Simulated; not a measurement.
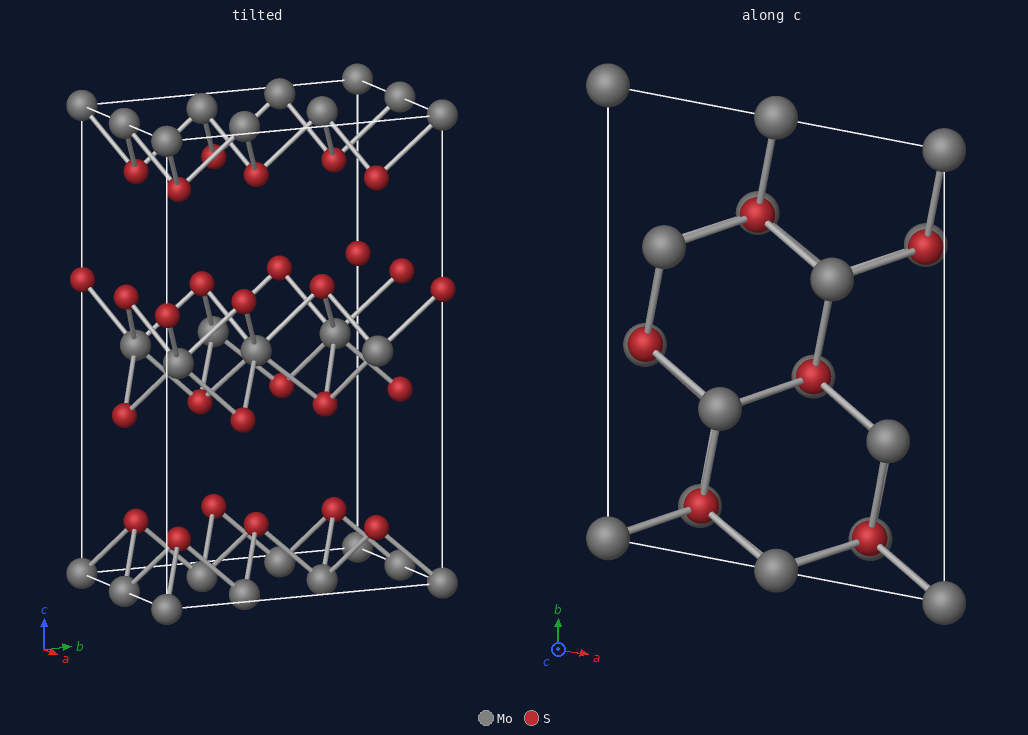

Structure drawing (ball-and-stick), viewed slightly off an axis and along the c axis. The parallelepiped is the cell (the run's own, in a reduced setting).

The box has a = 6.34 Å, b = 8.38 Å, c = 12.32 Å, α = 90.00°, β = 90.00°, γ = 100.89°.

The composition is Mo12S23.

Q: What surrounds each S atom?

A: Three Mo in a trigonal pyramidal arrangement at about 2.4 Å.

Q: In how many dimensions do the bonds extend?

A: The bonds build MoS2 and Mo6S11 layers parallel to (001).

The model was built from a structure as deposited in the Crystallography Open Database, repeated into a supercell with a point defect put in. The atoms were relaxed in a fixed cell with DFT, PBE, plane-wave PAW, scalar-relativistic.

Run time: the run behind this (35 atoms in its input) took 14 min of wall time on 4 threads of Arm Neoverse V2, with a peak memory of 4.6 GiB. The host was shared with other jobs. The program was a development build.
